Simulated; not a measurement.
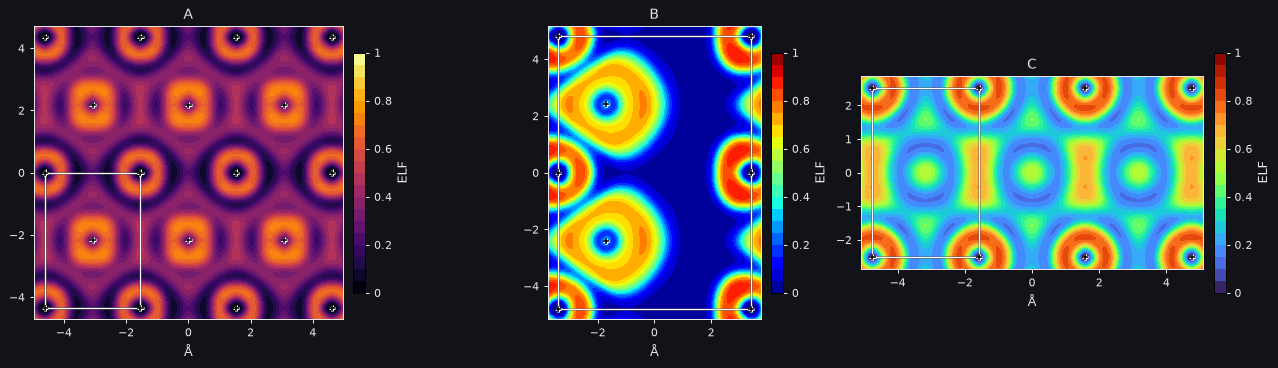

The electron localisation function of 3 systems, each on a plane through atoms (crosses mark nuclei in the plane).

These are results of DFT, PBE, PAW with the program's default frozen-core files, scalar-relativistic, not measurements.

System 1: Zr, the (010) plane of the conventional cell. Space group P6₃/mmc; computed pressure about 7 GPa in this cell.

System 2: TiOs, the (101̄) plane of the conventional cell. Space group Pm-3m; computed pressure about 4 GPa in this cell; computed without spin polarisation.

```xyz
2
Lattice="3.0800 0.0000 0.0000 0.0000 3.0800 0.0000 0.0000 0.0000 3.0800" Properties=species:S:1:pos:R:3 pbc="T T T"
Ti    1.5400    1.5400    1.5400
Os    0.0000    0.0000    0.0000
```

System 3: LaAs, the (110) plane of the conventional cell. Space group F-43m.

```xyz
8
Lattice="6.8061 0.0000 0.0000 0.0000 0.0000 -6.8061 0.0000 6.8061 0.0000" Properties=species:S:1:pos:R:3 pbc="T T T"
La    3.4030    0.0000   -3.4030
La    0.0000    3.4030   -3.4030
La    0.0000    0.0000    0.0000
La    3.4030    3.4030    0.0000
As    1.7015    1.7015   -5.1046
As    5.1046    5.1046   -5.1046
As    5.1046    1.7015   -1.7015
As    1.7015    5.1046   -1.7015
```

Question: Which map belongs to which system?

Answer: Panel A is system 2, TiOs: the plane holds Ti and Os. Ti–Os (2.67 Å): the ELF is about 0.35 at the midpoint. Panel B is system 3, LaAs: the plane holds La and As. La–As (2.95 Å): the ELF is about 0.35 at the midpoint. Panel C is system 1, Zr: the plane holds Zr. Zr–Zr (3.17 Å): the ELF is about 0.20 at the midpoint; no localised pair shows between them.

Time and hardware: 3 timed runs behind this (inputs of 2 atoms) needed 2.9 to 28 s of wall time each, on one thread of various Arm Neoverse and Intel Xeon processors. Launch command: `dft run input.yaml --threads 1 --pin off --max-ram 2048MiB --backend cpu --events-out ev --progress --plain --runs-dir out`. The hosts were shared, so the times are rough. The program was a development build.
